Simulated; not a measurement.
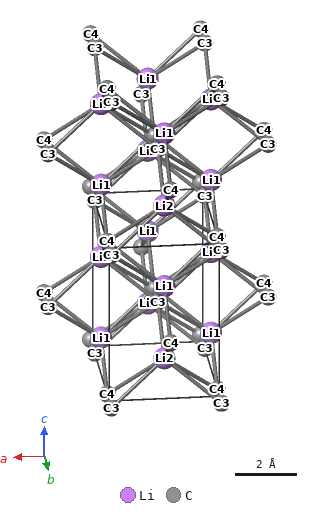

Solid LiC (set up in Immm) (coarse preliminary run), before the relaxation. A ball-and-stick model of the conventional cell (2 times the calculation's cell), repeated 1 × 1 × 2 with one cell outlined, seen from a free direction. Lengths and directions refer to the drawn axes.

The calculation used DFT PBE, scalar-relativistic, plane waves, PAW.

Input file:
```yaml
crystal:
  lattice:
    - [-1.826, 2.4156, 2.7172]
    - [1.826, -2.4156, 2.7172]
    - [1.826, 2.4156, -2.7172]
  atoms:
    - { symbol: Li, position: [0.736, 0.236, 0.5] }
    - { symbol: Li, position: [0.264, 0.764, 0.5] }
    - { symbol: C, position: [0.1269, 0.0, 0.1269] }
    - { symbol: C, position: [0.8731, 0.0, 0.8731] }
basis:
  ecutwfc: 420
kpoints:
  mp_grid: { grid: [6, 6, 6] }
hamiltonian:
  xc: pbe
scf:
  occupations: { method: gaussian, width: 0.1 }
output:
  forces: true
  stress: true
  eigenvalues: true
relax:
  adjacent_minimum: "off"
  f_tol: 0.05
  max_steps: 80
  cell: { stress_tol: 0.5 }
```

Run as
```bash
dft run input.yaml --threads 1 --pin off --max-ram 2560MiB --backend cpu --events-out ev --progress --plain --runs-dir out
```

**Where does the relaxation end?**

The energy falls by 11.3 meV per atom in 2 accepted moves (3 points after the start). Largest force component: 2.7 eV/Å at the start, 0.016 eV/Å at the end. The pressure goes from 2.69 to −0.10 GPa. At 1 point the geometry stayed and the basis and grid were re-selected for the new cell (energy shift of 0.2 meV per atom at most each time). The largest moves relative to the cell, 0.015 Å, are those of C3 and C4. C3 goes along +b. Largest moves by element: C 0.015 Å, Li 0.010 Å. Cell: a 3.652 → 3.631 Å (−0.6 %), b 4.831 → 4.834 Å (+0.1 %), c 5.434 → 5.375 Å (−1.1 %). Volume −1.6 %. Some distances before and after: C3–C4 1.226 → 1.258 Å, Li1–C3 2.402 → 2.383 Å, Li1–C3 (another image) 2.212 → 2.198 Å, Li1–Li2 2.565 → 2.556 Å. The space group stays Immm (No. 71).

The end point in the same view:

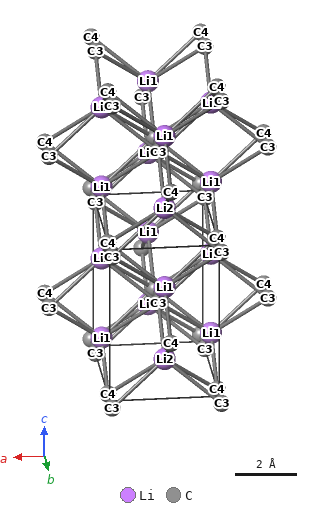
